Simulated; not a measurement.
System: zincblende HgTe, space group F-43m, 2 atoms in the primitive cell. The cell is scaled uniformly. Level of theory: PBEsol, built-in PAW set, no spin polarisation, no spin-orbit coupling, 9×9×9 k mesh, 420 eV cutoff, Fermi-Dirac smearing of 0.05 eV.

At 33.50 Å³/atom the lowest conduction level lies −0.78 eV (Γ) above the valence top at Γ.

**How does this level move from 31.49 Å³/atom to 35.50 Å³/atom?**

Γ falls by 0.29 eV. A straight line against ln V has a slope of −2.4 eV at Γ.

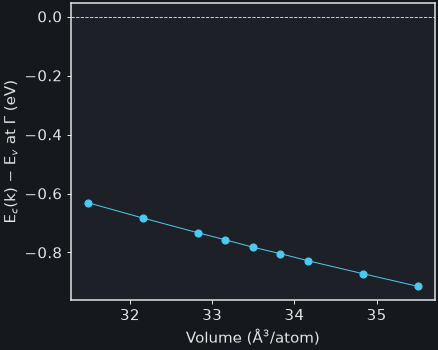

Lowest conduction level at Γ, counted from the valence-band top at Γ. A negative value at Γ means that the s-like level, then filled, lies under the p-like triplet: the bands are inverted and there is no gap.

| volume | Γ (eV) | pressure (GPa) |
| --- | --- | --- |
| 31.49 Å³/atom | −0.63 | 4.8 |
| 32.16 Å³/atom | −0.68 | 3.5 |
| 32.83 Å³/atom | −0.73 | 2.4 |
| 33.16 Å³/atom | −0.76 | 1.8 |
| 33.50 Å³/atom | −0.78 | 1.3 |
| 33.83 Å³/atom | −0.80 | 0.8 |
| 34.17 Å³/atom | −0.83 | 0.4 |
| 34.84 Å³/atom | −0.87 | −0.4 |
| 35.50 Å³/atom | −0.92 | −1.1 |

The PAW data sets were made with another functional. Spin-orbit coupling is left out, which matters for Hg and Te.

Cost: 9 timed runs behind this (inputs of 2 atoms) took 6.8 to 28 s of wall time each (median 8.8 s), on one thread of Arm Neoverse V1. Launch command: `dft run input.yaml --threads 1 --pin off --max-ram 3072MiB --backend cpu --events-out ev --progress --plain --runs-dir out`. The hosts were shared with other jobs. The program was a development build.
